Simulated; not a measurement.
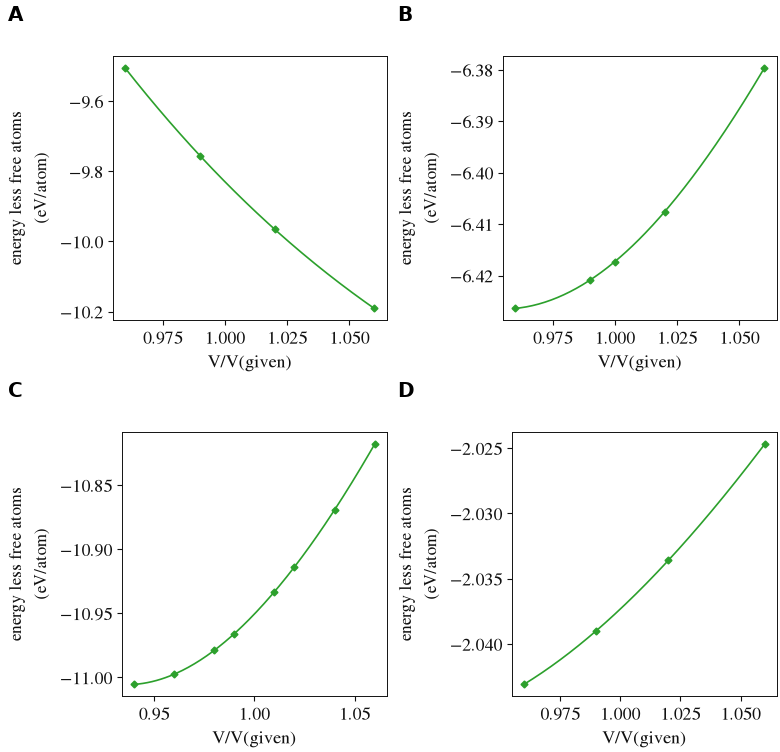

Each panel shows the energy less free atoms against V/V(given) for one of these solids: Li, R-3m (No. 166), 21.1 Å³/atom; NbH₂, Fm-3m (No. 225), 7.9 Å³/atom; TaN, P6_3mc (No. 186), 9.9 Å³/atom; TaRu, Pm-3m (No. 221), 16.2 Å³/atom.

How it was computed, with an electronic-structure code: periodic Kohn-Sham DFT of a crystal at fixed atoms, scaled to the stated factor times the given cell; pressure positive in compression, energy less spherical unpolarised free atoms. Level: LDA.

> Which panel belongs to which solid?

A is TaN (energy less free atoms from −10.1910 eV/atom to −9.5059 eV/atom); B is NbH₂ (energy less free atoms from −6.4264 eV/atom to −6.3797 eV/atom); C is TaRu (energy less free atoms from −11.0055 eV/atom to −10.8181 eV/atom); D is Li (energy less free atoms from −2.0431 eV/atom to −2.0247 eV/atom).

For Li, limits of the calculation: the volumes run don't bracket the minimum of the energy, so any equilibrium value is extrapolated; the atomic fractions, and in a volume scan the shape, are frozen while scaling, which makes layered, chain and framework solids too stiff.

For NbH₂, limits of the calculation: the volumes run don't bracket the minimum of the energy, so any equilibrium value is extrapolated.

For TaN, limits of the calculation: cell far from its zero-pressure volume; no spin-orbit coupling on heavy atoms; the volumes run don't bracket the minimum of the energy, so any equilibrium value is extrapolated; the atomic fractions, and in a volume scan the shape, are frozen while scaling, which makes layered, chain and framework solids too stiff.

For TaRu, limits of the calculation: no spin-orbit coupling on heavy atoms; the volumes run don't bracket the minimum of the energy, so any equilibrium value is extrapolated.

Timing: 21 timed runs behind this (inputs of 2 to 4 atoms) took 6.8 s to 2.3 min of wall time each (median 48 s), on one thread of various Arm Neoverse and Intel Xeon processors. Launch command of the longest: `dft run input.yaml --threads 1 --pin off --max-ram 4096MiB --backend cpu --events-out ev --progress --plain --runs-dir out`. The hosts were shared, so the times are rough. The program was a development build.
